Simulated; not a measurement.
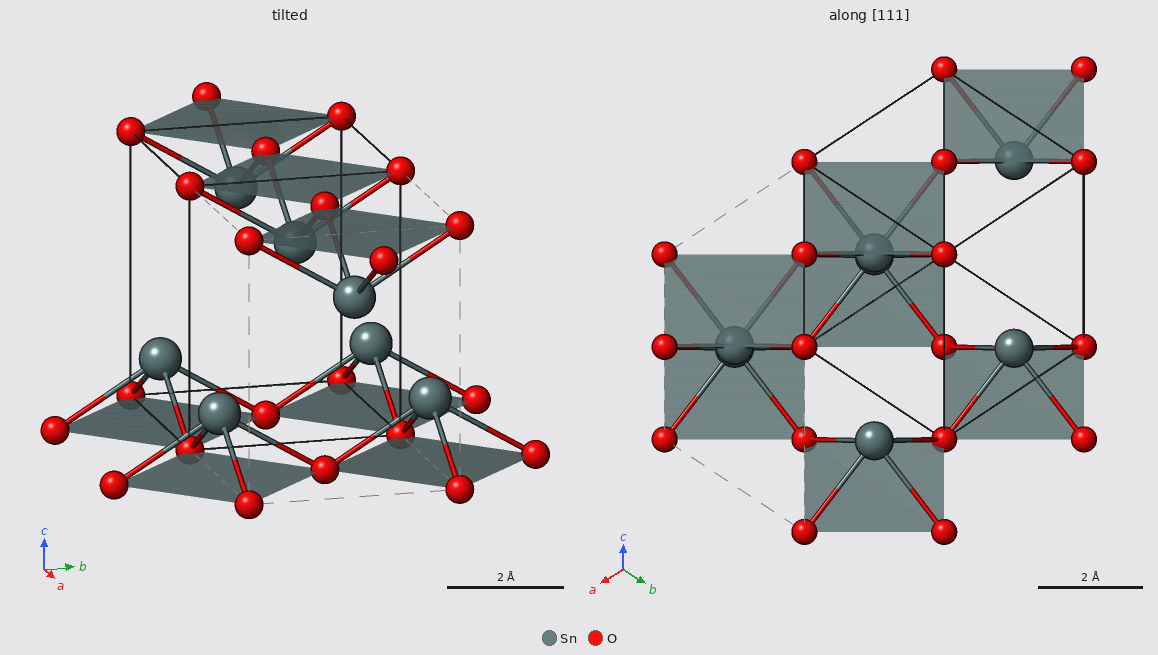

We look at a polyhedral model of the crystal slightly off an axis and along [111]. The drawing covers 2×1×1 cells, and the solid lines enclose one conventional unit cell. Some atoms of the next cells are drawn as well. Cell: a = 3.806 Å, b = 3.806 Å, c = 4.751 Å, α = 90.00°, β = 90.00°, γ = 90.00°.

What does the picture show?

- The stoichiometry is SnO.
- Space group P4/nmm (No. 129), lattice primitive tetragonal.
- The cell holds 4 atoms (2 Sn, 2 O), Z = 2.
- The coordination shell of Sn holds four O at about 2.2 Å. Each O atom is coordinated by four Sn in a distorted tetrahedral arrangement at about 2.2 Å.
- The contacts within bonding distance build SnO layers parallel to (001).

The structure comes from a structure listed in the Materials Project. The structure drawn was relaxed with DFT PBEsol, scalar-relativistic, plane waves, PAW.

Run time: a run of the PBEsol cell relaxation behind this (8 atoms in its input) needed 81 s of wall time on 2 threads of Intel Xeon at 2.5 GHz (Skylake/Cascade Lake), with a peak memory of 0.74 GiB. The host was shared, and the program was a development build.
